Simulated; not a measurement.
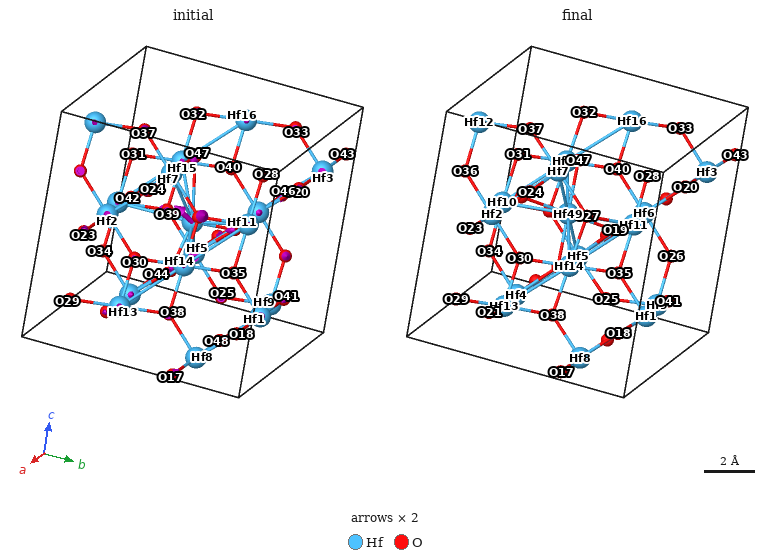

The structure of a defect cell of composition Hf17O32 before (left) and after (right) a relaxation, at one scale. The purple arrows give the displacements, magnified 2 times.

A ball-and-stick model of the cell of the calculation (origin shifted), seen slightly off an axis.

Case: Hf interstitial, charge +0, atoms relaxed at the host's cell.

All numbers below come from an electronic-structure code, DFT PBEsol, scalar-relativistic, plane waves, PAW. Set-up: plane-wave cutoff 420 eV; k-point mesh 2 × 2 × 2; occupations gaussian; smearing width 0.01 eV; mesh shifted by (0.5, 0.5, 0.5); no spin polarisation; atoms relaxed in a fixed cell; force threshold 0.025 eV/Å; at most 45 steps.

> Summarise the run.

The atom that moves furthest is a Hf atom (0.56 Å roughly along [1 −1 1]). By element the largest moves are Hf 0.56 Å, O 0.49 Å. The cell stays as it was. Some distances before and after: Hf–Hf 1.957 → 2.772 Å, Hf–O 2.913 → 2.197 Å, Hf–O 2.683 → 2.198 Å, Hf–O 1.786 → 2.223 Å. New bonds form: Hf–O (2.91 → 2.20 Å). Bond angles that change, for instance: Hf–O–Hf 113.8° → 84.4°, Hf–O–Hf 103.4° → 84.4°, Hf–O–Hf 59.2° → 78.0°. After 8 geometry steps the energy has fallen by 10.994 eV per cell of the calculation. Largest force component: 22 eV/Å at the start, 0.011 eV/Å at the end.

The PBEsol relaxation behind this (49 atoms in its input) took 6.1 min on 4 threads of AMD EPYC 9B14 (Zen 4), with a peak memory of 4.4 GiB. Command: `dft run input.yaml --threads 4 --pin off --max-ram 10240MiB --backend cpu --events-out ev --progress --plain --runs-dir out`. The machine was shared, and the program was a development build.
